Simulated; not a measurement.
# WO3: the cost of one run

Computed with an electronic-structure code (DFT PBE, scalar-relativistic, plane waves, PAW, unless a step's input says otherwise).

## Step 1: The structure to begin with

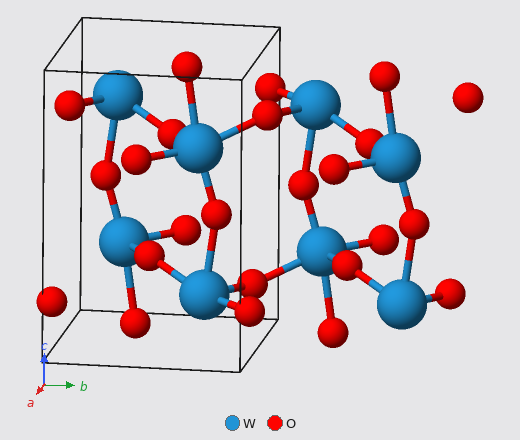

The starting structure, seen slightly off an axis (tungsten blue, oxygen red). 1×2×1 cells are drawn.

Structure file:

```
W O
1.0
     5.26100    0.00000    0.00000
     0.00000    5.12800    0.00000
    -0.27365    0.00000    7.64510
W O
4 12
Direct
  0.25630 0.26810 0.28820
  0.74370 0.76810 0.21180
  0.74370 0.73190 0.71180
  0.25630 0.23190 0.78820
  0.95800 0.03900 0.20200
  0.04200 0.53900 0.29800
  0.04200 0.96100 0.79800
  0.95800 0.46100 0.70200
  0.44200 0.95400 0.19900
  0.55800 0.45400 0.30100
  0.55800 0.04600 0.80100
  0.44200 0.54600 0.69900
  0.25500 0.32700 0.01200
  0.74500 0.82700 0.48800
  0.74500 0.67300 0.98800
  0.25500 0.17300 0.51200
```

Source of the structure: the Crystallography Open Database.

(A quick probe on a coarse mesh, which set the mesh and smearing, is not shown.)

## Step 3: Coarse relaxation

Input file input.yaml:

```yaml
crystal:
  lattice:
    - [5.261, 0.0, 0.0]
    - [0.0, 5.128, 0.0]
    - [-0.2736528649, 0.0, 7.6451039306]
  atoms:
    - { symbol: W, position: [0.2563, 0.2681, 0.2882] }
    - { symbol: W, position: [0.7437, 0.7681, 0.2118] }
    - { symbol: W, position: [0.7437, 0.7319, 0.7118] }
    - { symbol: W, position: [0.2563, 0.2319, 0.7882] }
    - { symbol: O, position: [0.958, 0.039, 0.202] }
    - { symbol: O, position: [0.042, 0.539, 0.298] }
    - { symbol: O, position: [0.042, 0.961, 0.798] }
    - { symbol: O, position: [0.958, 0.461, 0.702] }
    - { symbol: O, position: [0.442, 0.954, 0.199] }
    - { symbol: O, position: [0.558, 0.454, 0.301] }
    - { symbol: O, position: [0.558, 0.046, 0.801] }
    - { symbol: O, position: [0.442, 0.546, 0.699] }
    - { symbol: O, position: [0.255, 0.327, 0.012] }
    - { symbol: O, position: [0.745, 0.827, 0.488] }
    - { symbol: O, position: [0.745, 0.673, 0.988] }
    - { symbol: O, position: [0.255, 0.173, 0.512] }
basis:
  ecutwfc: 420
kpoints:
  mp_grid: { grid: [4, 4, 4] }
hamiltonian:
  xc: pbe
scf:
  occupations: { method: gaussian, width: 0.1 }
output:
  forces: true
  stress: true
  eigenvalues: true
relax:
  adjacent_minimum: "off"
  f_tol: 0.05
  max_steps: 80
  cell: { stress_tol: 0.5 }
```

The run is started by

```bash
dft run input.yaml --threads 4 --pin off --max-ram 10240MiB --backend cpu --events-out ev --progress --plain --runs-dir out
```

**Question.** How long does this run take on 4 threads of Intel Xeon 6975P-C (Granite Rapids), shared host, and how much memory does it need?

About 58 s, with a peak of 1 GiB.
